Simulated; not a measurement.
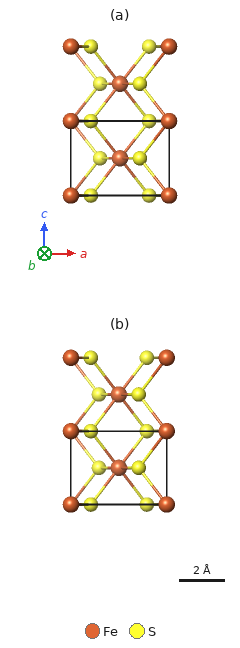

The structure of a crystal of FeS2 (set up in Pnnm) before (top) and after (bottom) a relaxation, at one scale.

The picture is a ball-and-stick view of the cell of the calculation, repeated 1 × 1 × 2 with one cell outlined, seen along the b axis.

The run lets cell and atoms move.

The calculation used Kohn-Sham DFT of a periodic cell, LDA, built-in PAW.

Input
```yaml
crystal:
  lattice:
    - [4.44, 0.0, 0.0]
    - [0.0, 5.39, 0.0]
    - [0.0, 0.0, 3.37]
  atoms:
    - { symbol: Fe, position: [0.5, 0.5, 0.5], spin: 3.0 }
    - { symbol: Fe, position: [0.0, 0.0, 0.0], spin: 3.0 }
    - { symbol: S, position: [0.703, 0.125, 0.5] }
    - { symbol: S, position: [0.797, 0.625, 0.0] }
    - { symbol: S, position: [0.297, 0.875, 0.5] }
    - { symbol: S, position: [0.203, 0.375, 0.0] }
hamiltonian:
  xc: lda
  pseudopotentials: { kind: paw }
magnetization:
  spin_polarized: true
kpoints:
  mp_grid: { grid: [6, 5, 8] }
scf:
  occupations: { method: fermi_dirac, width: 0.05 }
output:
  forces: true
  stress: true
  eigenvalues: true
relax:
  f_tol: 0.01
  max_steps: 40
  cell: { stress_tol: 0.05 }
```

Command:
```bash
dft run input.yaml --threads 2 --pin off --max-ram 5632MiB --backend cpu --events-out ev --progress --plain --runs-dir out
```

> Describe what moved and what it gained.

The largest moves relative to the cell, 0.022 Å, are those of S atoms. Fe stays in place. The volume changes by −5.5 %, with a 4.440 → 4.335 Å (−2.4 %), b 5.390 → 5.295 Å (−1.8 %), c 3.370 → 3.320 Å (−1.5 %). Some distances before and after: Fe–S 2.243 → 2.192 Å, Fe–S 2.213 → 2.175 Å, S–S 2.251 → 2.243 Å. The space group stays Pnnm (No. 58). After 5 accepted moves (6 points after the start) the energy has fallen by 26.5 meV per atom. The largest force component goes from 0.37 to 0.0018 eV/Å. Pressure: −9.61 GPa at the start and −0.03 GPa at the end. The SCF was repeated once at an unchanged geometry on a basis and grid sized afresh for the cell, which shifted the energy by 0.3 meV per atom at most. The program noted that the starting moments weren't kept.

Run time: the LDA cell relaxation behind this (6 atoms in its input) took 1.9 min of wall time on 2 threads of Arm Neoverse V1, with a peak memory of 0.54 GiB. The host was shared, and the program was a development build.
